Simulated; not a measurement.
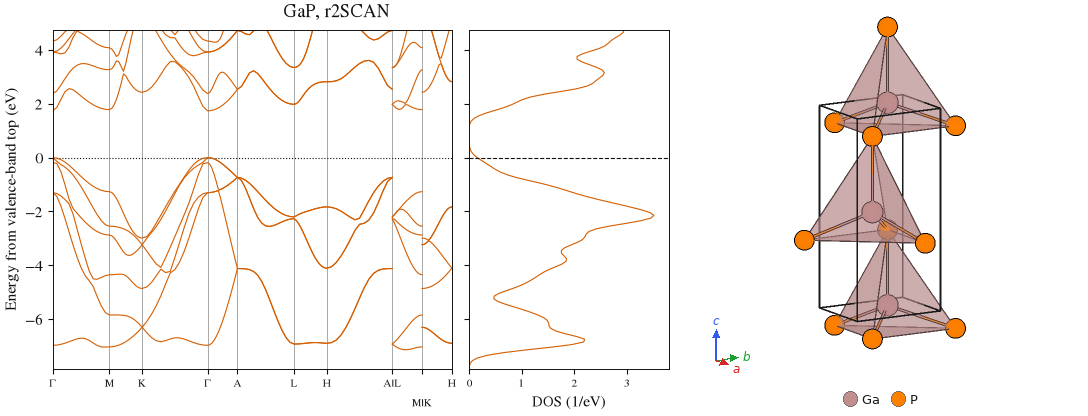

Band structure and density of states, beside the structure. Energies are counted from the top of the valence band. The DOS curve is built from the levels of the k mesh with Gaussians 0.55 eV wide, which also blur the band edges; ripples of that width can come from the mesh.

System: wurtzite GaP, space group P6_3mc (No. 186), 4 atoms in the cell; a = 3.842 Å, c = 6.333 Å (hexagonal axes).

Computed with an electronic-structure code: r2SCAN, built-in PAW, no spin polarisation, no spin-orbit coupling, 8×8×4 k mesh, 500 eV cutoff, Fermi-Dirac smearing of 0.05 eV.

### Read off the fundamental gap and say whether it is direct.

The material is gapped. The gap along this path is 1.74 eV and direct: both edges lie at Γ. At M the lowest conduction band lies only 0.04 eV higher.

### What are the direct gaps at Γ, A and M?

The direct gaps are 1.74 eV at Γ, 3.27 eV at A and 3.05 eV at M.

### How many bands meet at the valence-band top?

Two bands meet at the valence-band top at Γ: it is doubly degenerate (spin aside). The next level lies only 0.19 eV lower.

The PAW data sets were made with another functional. LDA, GGA and most meta-GGA functionals understate gaps. The usual form of GaP is zincblende.

Run time: a run of the r2SCAN band structure behind this (4 atoms in its input) took 28 s of wall time on one thread of Intel Xeon at 2.3 GHz, with a peak memory of 0.57 GiB. The command was `dft run input.yaml --threads 1 --pin off --max-ram 3584MiB --backend cpu --events-out ev --progress --plain --runs-dir out`. The host was shared, and the program was a development build.
